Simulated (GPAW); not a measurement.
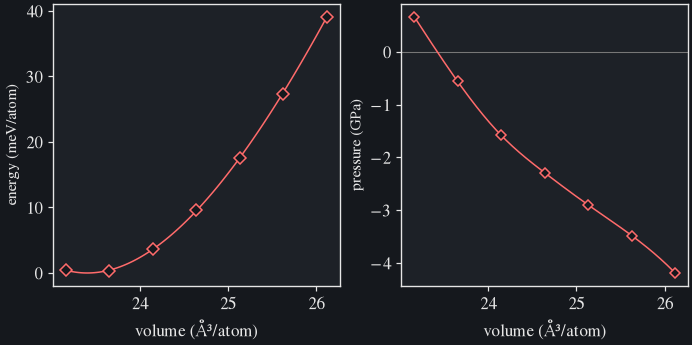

Figure. Energy and pressure against volume for MnSe, space group F-43m (No. 216).

A third-order Birch–Murnaghan fit gives V0 = 23.41 Å³/atom, B0 = 53.5 GPa. The energy is 0.50 meV/atom at volume 23.16 Å³/atom and 39.15 meV/atom at 26.12 Å³/atom; the lowest computed point is at volume 23.66 Å³/atom (0.28 meV/atom). The pressure falls from 0.67 GPa at volume 23.16 Å³/atom to −4.19 GPa at 26.12 Å³/atom, and changes sign near 23.43 Å³/atom.

Computed with GPAW 26.7.0: PAW DFT in plane waves, on a grid or in atomic orbitals, collinear spins; energies at scaled volumes of the given cell, shape and fractions fixed, counted from the fit's minimum, third-order Birch-Murnaghan fit. Level: PBEsol with D3, collinear spin.

- k mesh: 6×6×6
- occupations: Fermi–Dirac
- smearing width: 0.05 eV
- potentials: PAW data sets made by gpaw setup for the functional
- wave cutoff: 600 eV
- program settings: basis pw

Cell as given: a = 4.115 Å, b = 4.115 Å, c = 4.115 Å, α = 60.00°, β = 60.00°, γ = 60.00°; 2 atoms.

Timing: the PBEsol+D3 equation of state behind this (2 atoms in its input) took 2.5 min of wall time on one thread of Arm Neoverse V2. The host was shared with other jobs, which can slow a run.
